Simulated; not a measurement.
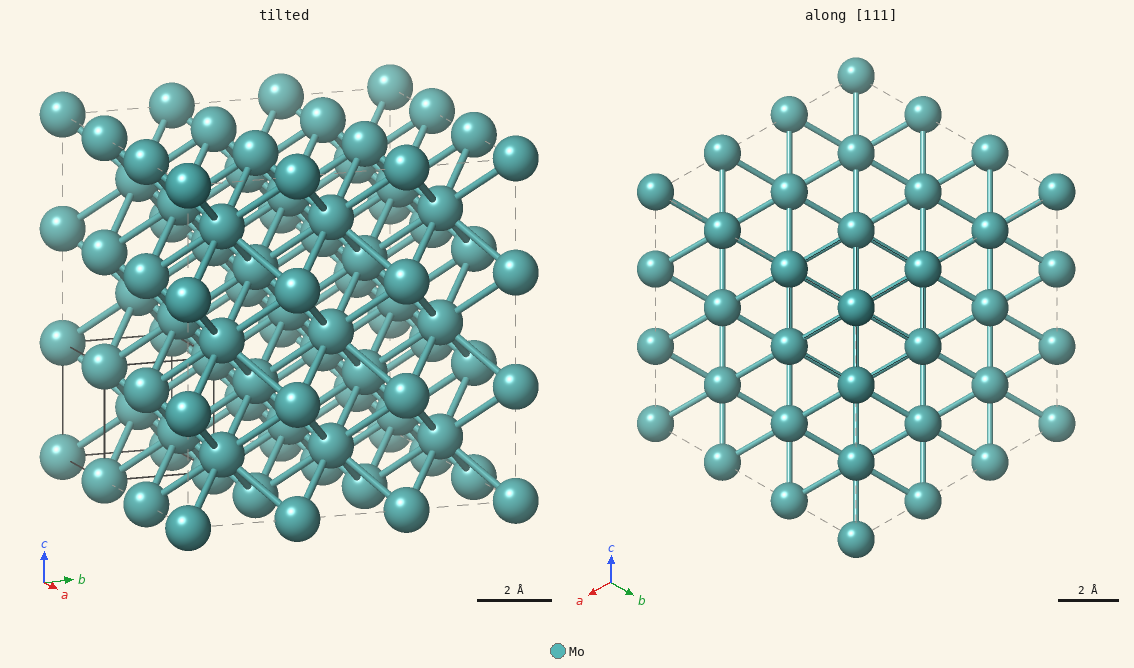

Crystal structure, ball-and-stick style, seen slightly off an axis and along [111]. The drawing covers 3×3×3 cells, and the solid lines enclose one conventional unit cell. Cell: a = 3.160 Å, b = 3.160 Å, c = 3.160 Å, α = 90.00°, β = 90.00°, γ = 90.00°.

The element is molybdenum. The symmetry is that of Im-3m (No. 229), on a body-centred cubic lattice. The arrangement is known as body-centred cubic (W type). The cell holds two atoms. The neighbours of Mo are eight Mo in a cubic arrangement at about 2.7 Å. Some metal-metal contacts may not be counted. The bonds build a three-dimensional framework.

The structure was taken from a structure based on an entry of the Crystallography Open Database. Earlier steps of the study may have refined or changed the cell and positions. It went into a calculation with the program.

Time and hardware: the PBE single point behind this (22 atoms in its input) took 70 s of wall time on 4 threads of Arm Neoverse V2, with a peak memory of 3.4 GiB. The host was shared, and the program was a development build.
